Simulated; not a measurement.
System: NaCoO₂, space group R3m (No. 160).

Input file:
```
crystal:
  lattice:
    - [1.432548644, 0.8270823452, 5.289041247]
    - [-1.432548644, 0.8270823452, 5.289041247]
    - [0.0, -1.6541646904, 5.289041247]
  atoms:
    - { symbol: Na, position: [0.1692540787, 0.1692540787, 0.1692540787] }
    - { symbol: Co, position: [0.9993222385, 0.9993222385, 0.9993222385] }
    - { symbol: O, position: [0.3955882357, 0.3955882357, 0.3955882357] }
    - { symbol: O, position: [0.603479447, 0.603479447, 0.603479447] }
kpoints:
  mp_grid: { grid: [8, 8, 8] }
hamiltonian:
  xc: r2scan
scf:
  occupations: { method: fixed }
dielectric: {}
```

Launched with:
```bash
dft run input.yaml --threads 2 --pin off --max-ram 2211MiB --backend cpu --events-out ev --progress --plain --runs-dir out
```

Calculation: Born effective charges by linear response at the zone centre, in units of the proton charge, Cartesian axes of the given cell; DFT, r2SCAN, plane waves, PAW. Level: r2SCAN, no spin polarisation.

periodic directions 3; potentials PAW; wave cutoff 500 eV; k mesh 8×8×8.

What does the calculation give for the mean Born effective charge of each atom? The cases: Na; Co; O 1; O 2.

The largest in size is that of Co, 2.24 e, and the charges add up to 0.00 e. Co is the most anisotropic: its diagonal components run from 0.83 to 2.94 e. The Born charge xx, in e, is 0.937 for Na, 2.943 for Co, −1.941 for O 1 and −1.938 for O 2. The Born charge zz, in e, is 1.520 for Na, 0.832 for Co, −1.171 for O 1 and −1.181 for O 2.

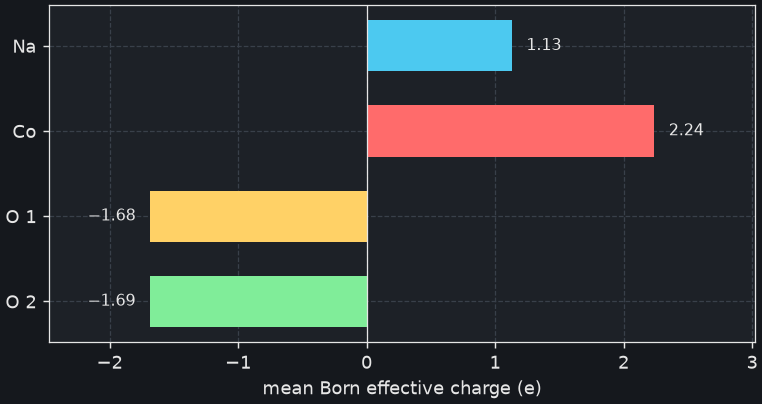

Limits of the calculation: run without spin, though Co often carries a moment.

Timing: the run behind this (4 atoms in its input) took 1.9 min of wall time on 2 threads of AMD EPYC 9R45 (Zen 5), with a peak memory of 1.9 GiB. The host was shared, so the time is rough. The program was a development build.
